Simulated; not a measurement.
## SiC: single-point calculation (part 2 of 2)

The same run, continued: SiC (slab, 12 atoms in the cell); DFT PBE, scalar-relativistic, plane waves, PAW, no spin polarisation; cutoff 420 eV, 9×9×1 k-mesh, Gaussian smearing of 0.05 eV. The structure derives from an entry of the Crystallography Open Database. It belongs to a series of runs on one base structure; here: (0 0 1) slab cut from the bulk.

**Output, continued**
```
Levels:          The Fermi level and band energies are counted from a zero that moves with the ramp; work functions are not
--- Per-component energies (eV) ---
  E_band       = -174.053329
  E_kinetic    = 801.343459
  E_local      = -26353.057959  (includes V_loc(G=0)·N_el)
  E_nonlocal   = 311.015232
  E_hartree    = 12884.623073
  E_xc         = -627.563637
  E_vxc        = -648.838242  (∫ρ·V_xc dr)
  E_paw        = -3671.186247  (= ΣΔE_a)
  E_vpaw       = -53.752013  (= ΣTr[D̂ρ^β])
  E_aug_tail   = 0.000074  (compensation charges beyond the density's cutoff)
  E_efield     = 0.003051  (sawtooth field / dipole correction)
  E_vefield    = 0.006103  (∫n·V_field dr)
  E_ewald      = 11336.279492
  E_smearing   = -0.020833  (= −TS)
  E_closure    = 0.000000  (closes the sum)
  Σ components = -5318.564296   (vs F -5318.564296, Δ=0.00e0)
--- Forces (eV/Å), atoms counted from 1 ---
  atom   1  C      0.00000000    -0.00000000     2.32823772
  atom   2  Si    -0.00000000     0.00000000    -2.68183487
  atom   3  C      0.00000000     0.00000000     0.74700621
  atom   4  Si     0.00000000    -0.00000000    -0.53411839
  atom   5  C      0.00000000    -0.00000000     0.33776415
  atom   6  Si     0.00000000     0.00000000    -0.33388117
  atom   7  C      0.00000000     0.00000000     0.26898456
  atom   8  Si     0.00000000    -0.00000000    -0.27384442
  atom   9  C      0.00000000    -0.00000000     0.24873954
  atom  10  Si     0.00000000     0.00000000    -0.41796628
  atom  11  C      0.00000000     0.00000000     0.56668762
  atom  12  Si     0.00000000    -0.00000000    -0.25597168
  max |Σ_I F_I| component: 1.97e-4 eV/Å
--- Stress (GPa, compression-positive) ---
       -0.064305       0.000000       0.000000
        0.000000      -0.064305       0.000000
        0.000000      -0.000000      -0.058386
  P = ⅓ Tr σ = -0.0623 GPa (-0.623 kbar)
--- Band table (eV; the first three rows and the last of 12) ---
  k-point 0: bands = ["-13.4310", "-12.8807", "-12.2491", "-11.4716", "-10.6257", "-9.4776", "-6.1430", "-4.7177", "-3.0450", "-1.2325", "0.5725", "0.5725", "0.5736", "0.9501", "0.9501", "1.2843", "1.2843", "1.6053", "1.6053", "1.9984", "1.9984", "2.5836", "2.9417", "3.0745", "3.0745", "6.6780", "7.1831", "7.2319", "7.7996", "8.3781", "8.4829", "8.4829", "8.6235", "8.8847", "8.8847", "8.9479"]
  k-point 1: bands = ["-13.2210", "-12.6723", "-12.0439", "-11.2716", "-10.4327", "-9.2819", "-5.9625", "-4.5632", "-2.9371", "-1.2257", "-0.4923", "-0.0426", "0.2459", "0.2701", "0.4456", "0.6493", "0.9883", "1.0214", "1.1357", "1.3880", "1.8085", "2.1337", "2.8097", "2.8593", "2.9612", "7.0687", "7.4314", "7.5115", "7.9509", "8.1262", "8.4153", "8.7935", "8.9380", "8.9468", "9.0603", "9.2616"]
  k-point 2: bands = ["-12.6023", "-12.0594", "-11.4423", "-10.6892", "-9.8766", "-8.7155", "-5.4790", "-4.2417", "-3.0148", "-2.4774", "-2.0503", "-1.7417", "-1.2012", "-0.9065", "-0.4044", "-0.2309", "0.0303", "0.2806", "0.4520", "0.8859", "0.9747", "1.3511", "2.3730", "2.8489", "2.9365", "6.0579", "6.4259", "6.9235", "7.5701", "7.9006", "8.1769", "8.4988", "8.8439", "9.2257", "9.5749", "9.6471"]
  k-point 11: bands = ["-9.2227", "-9.1433", "-8.9163", "-8.6772", "-8.3450", "-6.7820", "-5.6966", "-5.5148", "-5.0050", "-4.7846", "-4.6380", "-4.2534", "-4.1175", "-3.5450", "-3.4881", "-2.8856", "-2.2194", "-1.7092", "-1.4718", "-1.2151", "-0.6672", "-0.3069", "0.3600", "3.0902", "3.1844", "4.6008", "5.7693", "7.1735", "7.3757", "7.8889", "8.5863", "8.7275", "9.5849", "9.7207", "10.2662", "10.2725"]
```

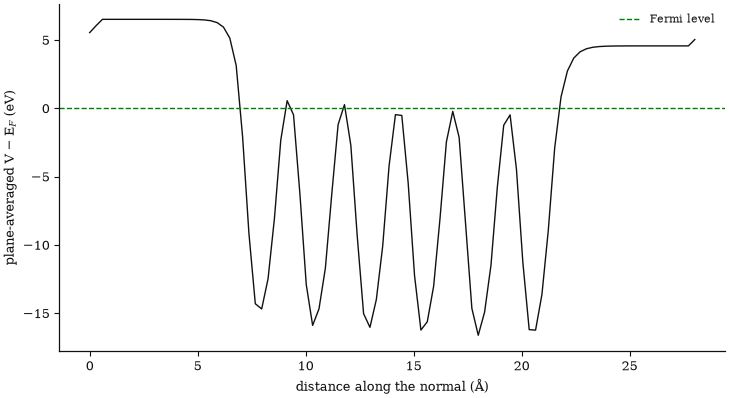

**Figure 1.** Plane average of the electrostatic potential energy of an electron across the cell, from the Fermi level. The vacuum level lies 4.57 eV above the Fermi level on the upper side and 6.52 eV on the lower.

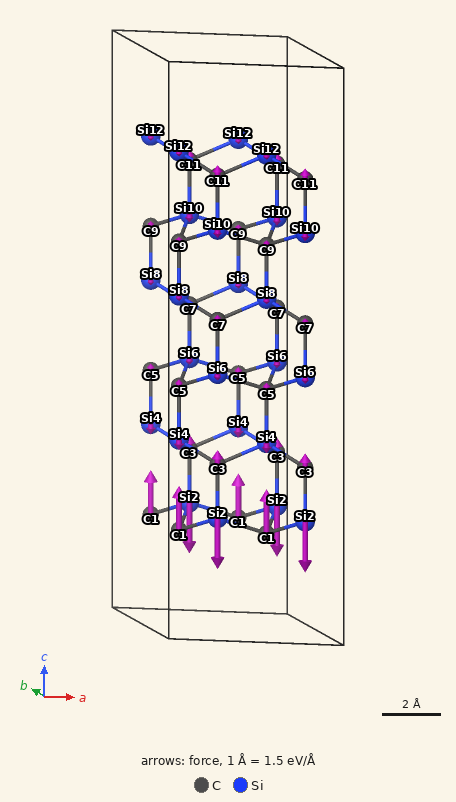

**Figure 2.** Forces on the atoms as pink arrows (ball-and-stick view of the 2 × 2 repeat of the cell, with the vacuum cut short, seen slightly off an axis; atoms are numbered from 1 in the order of the input). The largest act on Si2 (2.68 eV/Å); C1 (2.33 eV/Å). The geometry is not a stationary point of this energy.

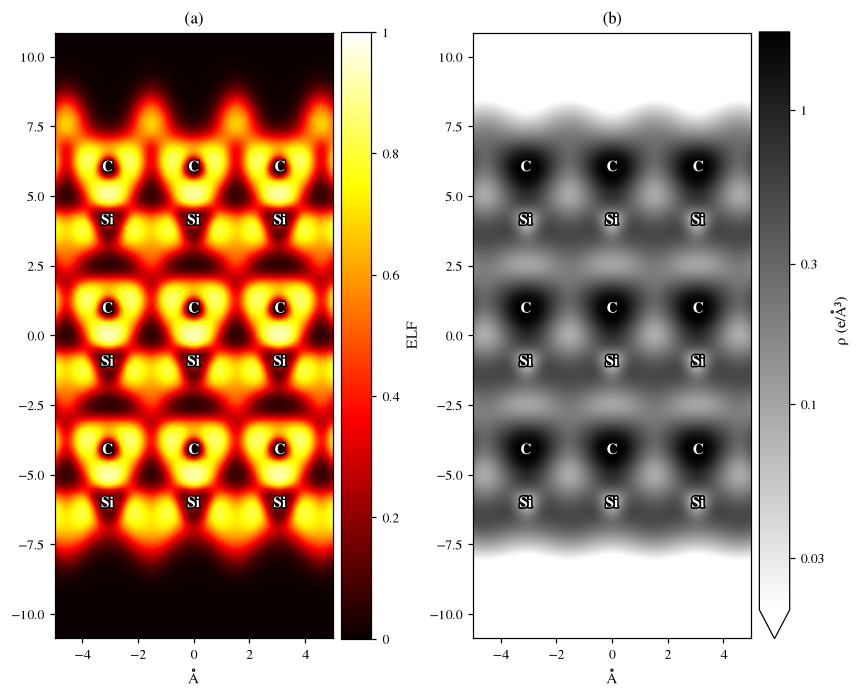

**Figure 3.** (a) electron localisation function; (b) valence electron density on the (010) plane of the calculation cell, a cut from vacuum to vacuum. The density dies away to nearly zero in the vacuum. In a PAW calculation such maps are meaningful between the atoms, not at the nuclei.

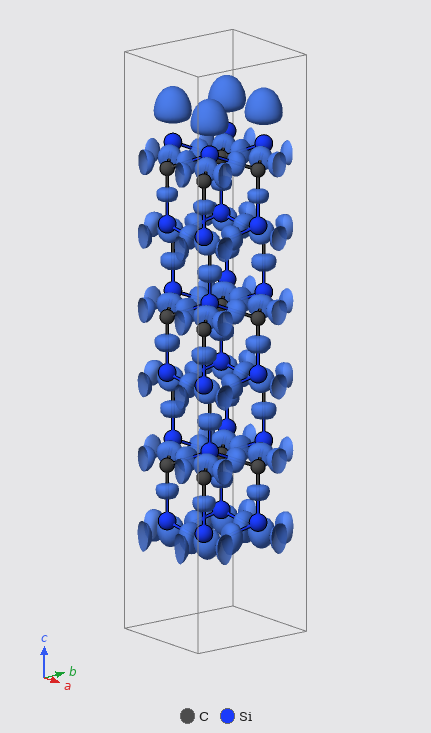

**Figure 4.** Isosurface of the ELF at 0.85 (blue), seen slightly off an axis. Only the valence region is drawn (cores and ρ < 0.01 e/Å³ removed). Sticks mark near contacts. Along the contacts the grid gives the following. Si–C (1.89 Å): the ELF peaks at about 0.95 between the atoms (a covalent bond).

The run was set up as follows.

**The input**
```yaml
crystal:
  lattice:
    - [3.0917664104, 0.0, 0.0]
    - [-1.5458832052, 2.6775482539, 0.0]
    - [0.0, 0.0, 28.3148762731]
  atoms:
    - { symbol: C, position: [0.3333333333, 0.6666666667, 0.264878431] }
    - { symbol: Si, position: [0.6666666667, 0.3333333333, 0.2871219802] }
    - { symbol: C, position: [0.6666666667, 0.3333333333, 0.3544783487] }
    - { symbol: Si, position: [0.3333333333, 0.6666666667, 0.376721898] }
    - { symbol: C, position: [0.3333333333, 0.6666666667, 0.4440782665] }
    - { symbol: Si, position: [0.6666666667, 0.3333333333, 0.4663218158] }
    - { symbol: C, position: [0.6666666667, 0.3333333333, 0.5336781842] }
    - { symbol: Si, position: [0.3333333333, 0.6666666667, 0.5559217335] }
    - { symbol: C, position: [0.3333333333, 0.6666666667, 0.623278102] }
    - { symbol: Si, position: [0.6666666667, 0.3333333333, 0.6455216513] }
    - { symbol: C, position: [0.6666666667, 0.3333333333, 0.7128780198] }
    - { symbol: Si, position: [0.3333333333, 0.6666666667, 0.735121569] }
basis:
  ecutwfc: 420
kpoints:
  mp_grid: { grid: [9, 9, 1] }
hamiltonian:
  xc: pbe
scf:
  occupations: { method: gaussian, width: 0.05 }
output:
  forces: true
  stress: true
  eigenvalues: true
  write_density: true
  write_potential: true
  elf: true
  volumetric_format: npy
efield:
  axis: 3
  dipole_correction: true
  ramp_width: 0.04
```

Launched with:
```bash
dft run input.yaml --threads 1 --pin off --max-ram 2560MiB --backend cpu --events-out ev --progress --plain --runs-dir out
```

**Key numbers**

```tsv
quantity	value
outcome	converged
electrons treated	48
free energy	−5318.5643 eV
work function, top face	4.57 eV
work function, bottom face	6.52 eV
Fermi energy	2.918 eV
gap on the k-point mesh	none (metallic)
work function (upper face)	4.57 eV
largest force (length of the vector)	2.682 eV/Å
hardware	1 thread of Intel Xeon (Sapphire Rapids), 32 GiB of memory available, shared host
wall time	16 s
peak memory	0.49 GiB
```

**Notes**

The program warns: the exchange-correlation potential is rough where the density is thin.
